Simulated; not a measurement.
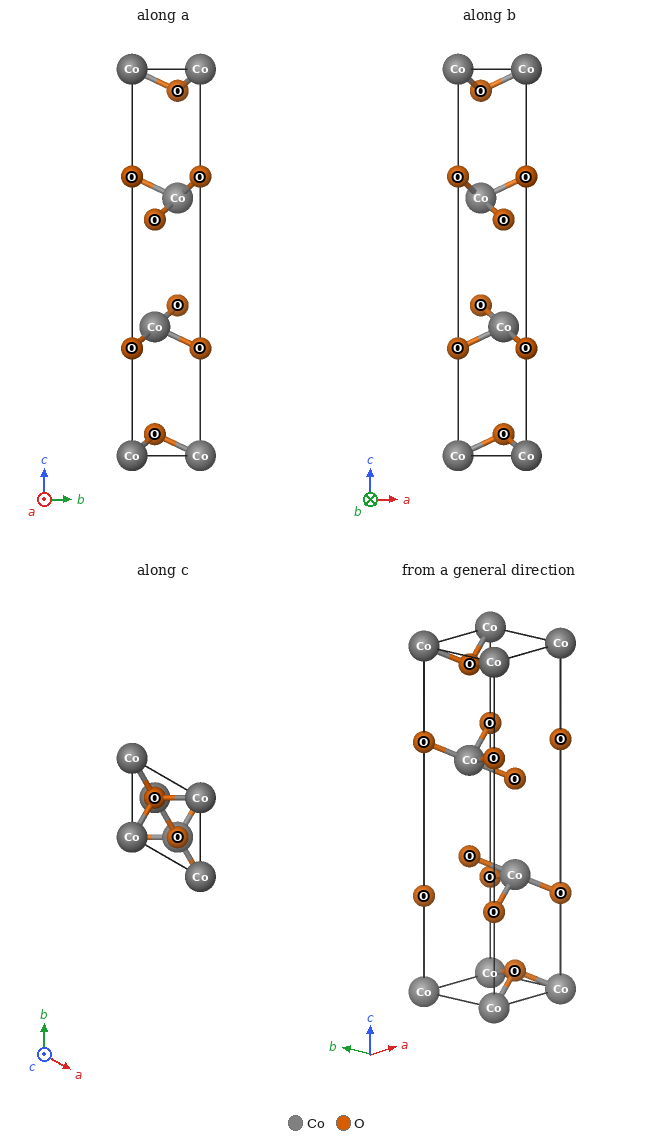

Structure drawing (ball-and-stick), viewed along the a axis, along the b axis, along the c axis and from a general direction. The conventional unit cell is drawn as a box.

Cell: a = 2.79 Å, b = 2.79 Å, c = 13.65 Å, α = 90.00°, β = 90.00°, γ = 120.00°.

Treated as bonds: Co–O up to 2.24 Å (cut-off distances).

Determine the stoichiometry.

Answer. CoO₂. The cell holds 3 Co, 6 O, counting shared atoms by their share.

What kind of lattice is this?

Answer. Rhombohedral (trigonal R) lattice; the crystal system is trigonal.

Determine the space group.

Answer. R-3m (No. 166), with Co on 3a and O on 6c.

Give the coordination environment of O.

Answer. Each O has three Co in a trigonal pyramidal arrangement at about 1.8 Å.

Is the bonded network molecular, chain-like, layered or three-dimensional?

Answer. The contacts within bonding distance build CoO2 layers parallel to (001).

Starting structure: a structure listed in the Materials Project, with elements exchanged, so it need not be a known form of the compound. The cell was then strained or its atoms displaced on purpose. It went into a calculation with the program.

At this level of theory the cell isn't at rest (compressed, at 34 GPa and forces up to 3.8 eV/Å), so its distances can differ from those at equilibrium, the more so the softer the solid.

Cost: the PBE+D3(BJ) single point behind this (3 atoms in its input) needed 93 s on one thread of Intel Xeon at 2.7 GHz, with a peak memory of 0.77 GiB. Command: `dft run input.yaml --threads 1 --pin off --max-ram 2560MiB --backend cpu --events-out ev --progress --plain --runs-dir out`. The host was shared, so the time is rough. The program was a development build.
